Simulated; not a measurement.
```xyz
8
Lattice="4.1715 0.0000 0.0000 0.0000 4.1715 0.0000 0.0000 0.0000 4.1715" Properties=species:S:1:pos:R:3 pbc="T T T"
Ti    0.0000    0.0000    0.0000
Ti    2.0857    2.0857    0.0000
Ti    2.0857    0.0000    2.0857
Ti    0.0000    2.0857    2.0857
N     2.0857    0.0000    0.0000
N     0.0000    2.0857    0.0000
N     0.0000    0.0000    2.0857
N     2.0857    2.0857    2.0857
```

Space group Fm-3m; computed without spin polarisation.

All numbers below come from an electronic-structure code, DFT LDA, scalar-relativistic, plane waves, PAW.

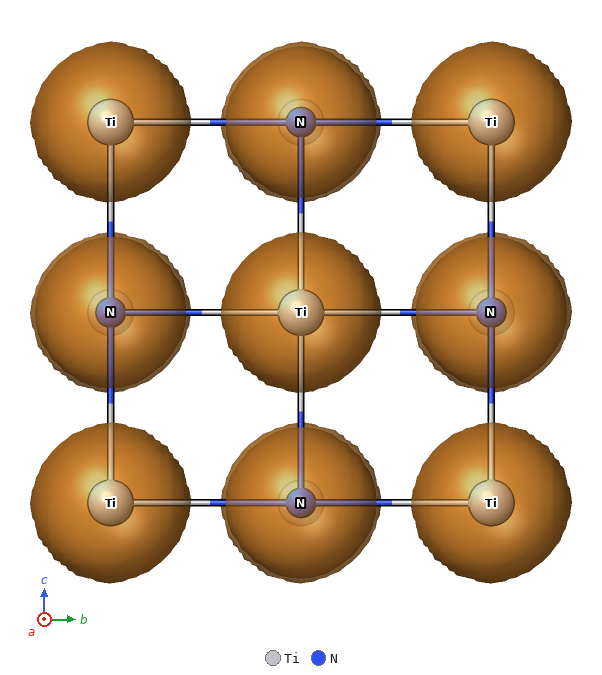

TiN. Isosurface of the valence electron density at 0.8 e/Å³ (orange), seen along the a axis. Sticks mark near contacts.

The density is the valence pseudo-density of a PAW calculation; it isn't the true density close to the nuclei.

What does this surface tell about the bonding?

At this value the density breaks into separate islands; it holds about 70 % of the electrons treated as valence (semicore included). It bridges none of the near contacts. It is pinched off along the shortest Ti–N (2.09 Å) contacts. On the grid the lowest density along these lines, outside the cores, is 0.55 e/Å³ (Ti–N, 2.09 Å).

Metal or insulator at this level of theory?

It has no gap at the Fermi level in this calculation; for some compounds with open d or f shells that is a failure of the functional, or of the magnetic order tried, and not a property.

Time and hardware: a run of the LDA cell relaxation behind this (2 atoms in its input) took 28 s on one thread of Intel Xeon at 2.5 GHz (Skylake/Cascade Lake), with a peak memory of 0.37 GiB. The command was `dft run input.yaml --threads 1 --pin off --max-ram 2560MiB --backend cpu --events-out ev --progress --plain --runs-dir out`. The host was shared, and the program was a development build.
